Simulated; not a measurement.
**YZr$_{7}$O$_{16}$ (charge +1): geometry relaxation (part 3 of 3)**

Continued. System: YZr$_{7}$O$_{16}$ (defect cell, 24 atoms in the cell, total charge +1). Method: DFT PBE, scalar-relativistic, plane waves, PAW, no spin polarisation; cutoff 420 eV, 2×2×2 k-mesh, Gaussian smearing of 0.01 eV. The structure derives from a Materials Project entry. It belongs to a series of runs on one base structure; here: Y on a Zr site (a), charge +1, atoms relaxed at the host's cell.

Trajectory as extended XYZ, continued
```
24
Lattice="-5.1158 -5.1158 0.0000 -5.1158 0.0000 -5.1158 0.0000 -5.1158 -5.1158" Properties=species:S:1:pos:R:3:forces:R:3 step=3 energy=-42264.90093
Y    -5.0983   -2.5684   -2.5475   -0.0124   0.0235  -0.0315
Zr   -7.6583   -5.1295   -2.5348    0.0173   0.0046   0.0433
Zr   -7.6550   -2.5430   -5.1060   -0.0238  -0.0142  -0.0116
Zr  -10.1858   -5.1223   -5.1119    0.0641  -0.0345   0.0450
Zr   -5.1319   -5.1257   -5.1058   -0.0230  -0.0408   0.0247
Zr   -7.6575   -7.7042   -5.1056    0.0337  -0.0148   0.0111
Zr   -7.6561   -5.1283   -7.6880   -0.0097   0.0140   0.0143
Zr  -10.2122   -7.6862   -7.6636   -0.0140   0.0173  -0.0219
O    -3.9423   -3.9515   -3.9286    0.0521   0.0022  -0.0060
O    -6.1576   -6.3711   -3.8605   -0.0445   0.0106   0.0145
O    -6.1557   -3.8852   -6.3541   -0.0299   0.0286  -0.0322
O    -9.1540   -6.3625   -6.3554    0.0265  -0.0462  -0.0312
O    -3.9439   -6.2971   -6.2880    0.0665  -0.0029  -0.0031
O    -6.2516   -9.0671   -6.2862   -0.0843   0.0220  -0.0412
O    -6.2578   -6.2985   -9.0462   -0.0327  -0.0311   0.0235
O    -9.1544   -9.0000   -8.9800    0.0350   0.0111   0.0417
O    -1.4575   -1.3954   -1.3742    0.0373   0.0282   0.0137
O    -3.5756   -3.8213   -1.2917   -0.0164  -0.0487   0.0279
O    -3.5791   -1.3122   -3.8106   -0.0459   0.0408  -0.0213
O    -6.6196   -3.8289   -3.8106    0.0417   0.0034  -0.0356
O    -1.4552   -3.7421   -3.7271    0.0173  -0.0255  -0.0036
O    -3.6274   -6.5114   -3.7272   -0.0020   0.0362  -0.0109
O    -3.6168   -3.7377   -6.4910   -0.0838  -0.0388  -0.0002
O    -6.6197   -6.4275   -6.4027    0.0312   0.0553  -0.0096
24
Lattice="-5.1158 -5.1158 0.0000 -5.1158 0.0000 -5.1158 0.0000 -5.1158 -5.1158" Properties=species:S:1:pos:R:3:forces:R:3 step=6 energy=-42264.97766 accepted=F
Y    -5.1015   -2.5672   -2.5564    0.0654  -0.0261   0.0532
Zr   -7.6500   -5.1132   -2.4912   -0.0313  -0.1020  -0.3170
Zr   -7.6558   -2.5436   -5.1250    0.0240  -0.1687   0.2286
Zr  -10.1203   -5.1387   -5.1033   -0.5028   0.0582   0.0108
Zr   -5.1736   -5.1155   -5.1267    0.3139  -0.0545   0.1801
Zr   -7.6553   -7.7192   -5.1208    0.0017   0.2881   0.1776
Zr   -7.6553   -5.1202   -7.7035   -0.0043  -0.0569   0.0762
Zr  -10.2167   -7.6747   -7.6737    0.0151  -0.0064  -0.0428
O    -3.7291   -3.9070   -3.9338   -0.2623   0.1301   0.4459
O    -6.3901   -6.4167   -3.8643   -0.0093  -0.1642   0.4089
O    -6.4093   -3.8228   -6.3537    0.0526   0.1036  -0.4403
O    -8.9135   -6.4356   -6.3518   -0.0026  -0.1186  -0.4551
O    -3.7226   -6.3567   -6.2743   -0.3306  -0.0009  -0.5508
O    -6.4757   -9.0245   -6.2739    0.2661   0.1368  -0.5201
O    -6.4558   -6.3420   -9.0500    0.1183  -0.1511   0.4028
O    -8.9252   -8.9429   -8.9732    0.0698   0.1634   0.4134
O    -1.2045   -1.2972   -1.3153   -0.0518   0.0115  -0.2169
O    -3.8095   -3.9255   -1.2320    0.1865   0.3173  -0.5144
O    -3.7866   -1.2192   -3.8696    0.0855  -0.2733   0.5609
O    -6.4085   -3.9060   -3.8635   -0.0220   0.1189   0.4183
O    -1.2173   -3.8272   -3.7826    0.0253  -0.0684   0.2234
O    -3.8583   -6.4187   -3.7811   -0.0652   0.0547   0.1982
O    -3.8902   -3.8441   -6.4225    0.1254   0.0060  -0.3141
O    -6.3984   -6.3388   -6.3550   -0.0676  -0.1973  -0.4267
24
Lattice="-5.1158 -5.1158 0.0000 -5.1158 0.0000 -5.1158 0.0000 -5.1158 -5.1158" Properties=species:S:1:pos:R:3:forces:R:3 step=8 energy=-42265.13847
Y    -5.0984   -2.5678   -2.5502    0.0021  -0.0007  -0.0018
Zr   -7.6564   -5.1256   -2.5475    0.0012  -0.0027   0.0043
Zr   -7.6563   -2.5653   -5.1080    0.0008   0.0049  -0.0039
Zr  -10.2088   -5.1258   -5.1082   -0.0063  -0.0005  -0.0017
Zr   -5.1037   -5.1258   -5.1081    0.0069   0.0007  -0.0002
Zr   -7.6563   -7.6861   -5.1083    0.0000  -0.0054   0.0021
Zr   -7.6563   -5.1258   -7.6690   -0.0005   0.0028  -0.0040
Zr  -10.2141   -7.6837   -7.6661   -0.0021   0.0005   0.0005
O    -3.7837   -3.9064   -3.8886   -0.0081  -0.0017  -0.0068
O    -6.3393   -6.4132   -3.8207   -0.0175   0.0100  -0.0090
O    -6.3386   -3.8377   -6.3957   -0.0190  -0.0118   0.0127
O    -8.9739   -6.4139   -6.3966    0.0232   0.0120   0.0153
O    -3.7842   -6.3456   -6.3278   -0.0031   0.0055   0.0024
O    -6.4118   -9.0219   -6.3267   -0.0051  -0.0023  -0.0067
O    -6.4127   -6.3445   -9.0047    0.0013  -0.0046  -0.0028
O    -8.9738   -8.9539   -8.9365    0.0243  -0.0085  -0.0074
O    -1.2652   -1.3148   -1.2976    0.0011   0.0081   0.0078
O    -3.7484   -3.8921   -1.2269   -0.0132   0.0016   0.0069
O    -3.7494   -1.2442   -3.8748   -0.0060   0.0053   0.0052
O    -6.4480   -3.8911   -3.8737    0.0138  -0.0062  -0.0030
O    -1.2652   -3.8201   -3.8022    0.0023  -0.0117  -0.0150
O    -3.8157   -6.4310   -3.8032   -0.0050   0.0097  -0.0103
O    -3.8149   -3.8209   -6.4133   -0.0092  -0.0079   0.0069
O    -6.4484   -6.3597   -6.3429    0.0184   0.0029   0.0084
```

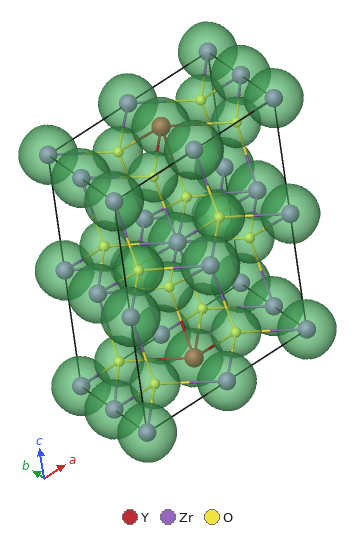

Figure 1. Isosurface of the valence electron density at 1 e/Å³ (green), seen slightly off an axis. Sticks mark near contacts. The outline is the calculation cell. At this value the density breaks into separate islands; it holds about 65 % of the electrons treated as valence (semicore included). It is pinched off along the Zr–O (2.17 Å), Y–O (2.30 Å), Zr–O (2.21 Å) and Zr–O (2.25 Å) contacts. On the grid the lowest density along these lines, outside the cores, is 0.55 e/Å³ (Zr–O, 2.17 Å), 0.39 e/Å³ (Y–O, 2.30 Å), 0.5 e/Å³ (Zr–O, 2.21 Å) and 0.45 e/Å³ (Zr–O, 2.25 Å). In a PAW calculation such maps are meaningful between the atoms, not at the nuclei.

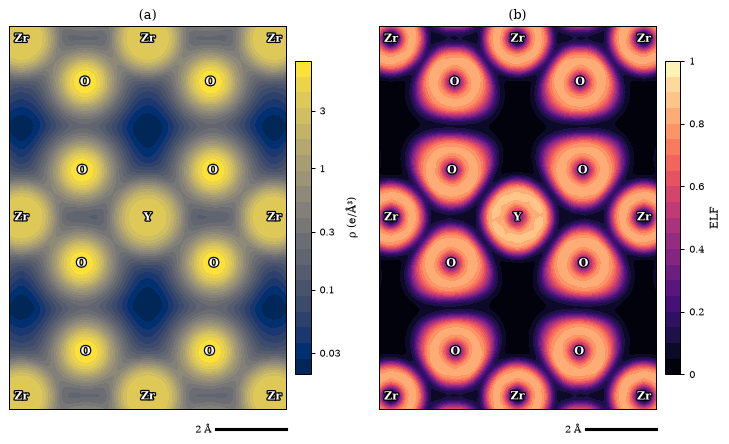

Figure 2. (a) valence pseudo-density; (b) electron localisation function on the (11̄0) plane of the calculation cell. The section cuts through Y, Zr and O sites. Zr–O (2.20 Å): the density is about 0.53 e/Å³ at the midpoint; the ELF peaks at about 0.85 in the valence shell of O, 0.6 Å from its nucleus, and drops to about 0.20 between the two atoms (a polar contact without a shared pair, in a metal). Y–O (2.30 Å): ρ is about 0.4 e/Å³ halfway; the ELF peaks at about 0.85 in the valence shell of O, 0.6 Å from its nucleus, and drops to about 0.10 between the two atoms; no shared pair; the contact is polar. Zr–O (2.20 Å): ρ at the midpoint is about 0.53 e/Å³; the ELF peaks at about 0.85 in the valence shell of O, 0.6 Å from its nucleus, and drops to about 0.20 between the two atoms; a polar contact without a shared pair, in a metal. Zr–O (2.25 Å): the density is about 0.46 e/Å³ at the midpoint; the ELF peaks at about 0.85 in the valence shell of O, 0.6 Å from its nucleus, and drops to about 0.15 between the two atoms (no shared pair; the contact is polar). Away from the nuclei the density in this plane falls to 0.02 e/Å³ at its lowest. The strong features right at Y and Zr lie inside the PAW spheres (semicore, d or f shells) and say nothing about bonding.

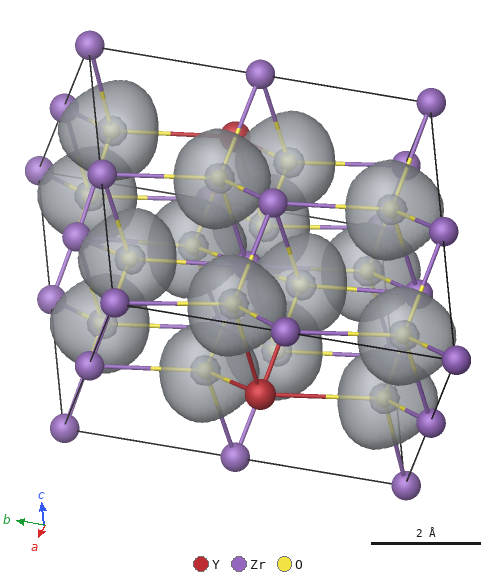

Figure 3. Isosurface of the electron localisation function at 0.6 (grey), seen at an oblique angle. Only the valence region is drawn (cores and ρ < 0.01 e/Å³ removed). Sticks mark near contacts. The outline is the calculation cell. Values along some short contacts: Zr–O (2.17 Å): the ELF peaks at about 0.85 in the valence shell of O, 0.6 Å from its nucleus, and drops to about 0.20 between the two atoms (no shared pair; the contact is polar). Y–O (2.30 Å): the ELF peaks at about 0.85 in the valence shell of O, 0.6 Å from its nucleus, and drops to about 0.10 between the two atoms (no shared pair; the contact is polar).

This output came from the following input.

The input
```yaml
crystal:
  lattice:
    - [-5.1158283576, -5.1158283576, 0.0]
    - [-5.1158283576, 0.0, -5.1158283576]
    - [0.0, -5.1158283576, -5.1158283576]
  atoms:
    - { symbol: "Y", position: [0.5011721626, 0.4900753439, 0.0034627085] }
    - { symbol: Zr, position: [1.0017536966, 0.4955479198, 0.0002733188] }
    - { symbol: Zr, position: [0.4985561428, 0.9987862297, -0.0001449536] }
    - { symbol: Zr, position: [0.9977688834, 0.9948651787, 0.0040591163] }
    - { symbol: Zr, position: [0.5027312071, 0.4993644373, 0.4992518236] }
    - { symbol: Zr, position: [1.0015783822, 0.4957632471, 0.5030970475] }
    - { symbol: Zr, position: [0.4986723518, 0.9987927641, 0.5031826823] }
    - { symbol: Zr, position: [1.0000330414, 0.997314185, 0.5015750588] }
    - { symbol: O, position: [0.387824823, 0.3799367903, 0.3895591283] }
    - { symbol: O, position: [0.8454109425, 0.3571385056, 0.3977696045] }
    - { symbol: O, position: [0.3596534467, 0.8421551088, 0.3999807458] }
    - { symbol: O, position: [0.8963563129, 0.8959886749, 0.3467724663] }
    - { symbol: O, position: [0.3847138727, 0.385093936, 0.8425834105] }
    - { symbol: O, position: [0.8838741334, 0.3339395256, 0.8930042] }
    - { symbol: O, position: [0.3462730779, 0.8820615785, 0.8860125341] }
    - { symbol: O, position: [0.8982897031, 0.8944579125, 0.861200467] }
    - { symbol: O, position: [0.1459986266, 0.1420071554, 0.1278733285] }
    - { symbol: O, position: [0.5941101471, 0.1035816333, 0.1506792571] }
    - { symbol: O, position: [0.1030186243, 0.594059609, 0.150671793] }
    - { symbol: O, position: [0.6498809826, 0.6432278987, 0.1011427113] }
    - { symbol: O, position: [0.1451073451, 0.1432885161, 0.5838550802] }
    - { symbol: O, position: [0.6263496789, 0.0805240958, 0.6472949441] }
    - { symbol: O, position: [0.0822392062, 0.624009567, 0.6466686712] }
    - { symbol: O, position: [0.6486274893, 0.6459484143, 0.6065466664] }
  host:
    lattice:
      - [0.0, 2.5579141788, 2.5579141788]
      - [2.5579141788, 0.0, 2.5579141788]
      - [2.5579141788, 2.5579141788, 0.0]
    atoms:
      - { symbol: Zr, position: [0.0, 0.0, 0.0] }
      - { symbol: O, position: [0.25, 0.25, 0.25] }
      - { symbol: O, position: [0.75, 0.75, 0.75] }
total_charge: 1
basis:
  ecutwfc: 420
  xc_grid: 2
kpoints:
  mp_grid: { grid: [2, 2, 2], shift: [0.0, 0.0, 0.0] }
hamiltonian:
  xc: pbe
scf:
  occupations: { method: gaussian, width: 0.01 }
output:
  forces: true
  stress: false
  eigenvalues: true
  charged_corrections:
    defect_position: [0.5, 0.5, 0.0]
    epsilon: [[48.3206, 0.0, 0.0], [0.0, 48.3206, 0.0], [0.0, 0.0, 48.3206]]
  write_density: true
  write_potential: true
  elf: true
  volumetric_format: npy
relax:
  adjacent_minimum: "off"
  f_tol: 0.025
  max_steps: 45
```

Command:
```bash
dft run input.yaml --threads 4 --pin off --max-ram 10240MiB --backend cpu --events-out ev --progress --plain --runs-dir out
```

Results in brief

| quantity | value |
| --- | --- |
| outcome | converged |
| electrons treated | 190 |
| free energy | −42265.1385 eV |
| Fermi energy | 11.431 eV |
| gap on the k-point mesh | none (metallic) |
| final volume | 267.78 Å³ |
| largest force (length of the vector) at the end | 0.030 eV/Å |
| hardware | 4 threads of Intel Xeon @ 2.50GHz (Skylake/Cascade Lake), 32 GiB of memory available, shared host |
| wall time | 48 s (CPU time 3 min) |
| peak memory | 1.2 GiB |

The cell is charged and computed with a neutralising background, so its energy and pressure depend on the cell and aren't those of a real crystal. The k-point mesh may be coarse for a cell of this size, so the results may not be converged.
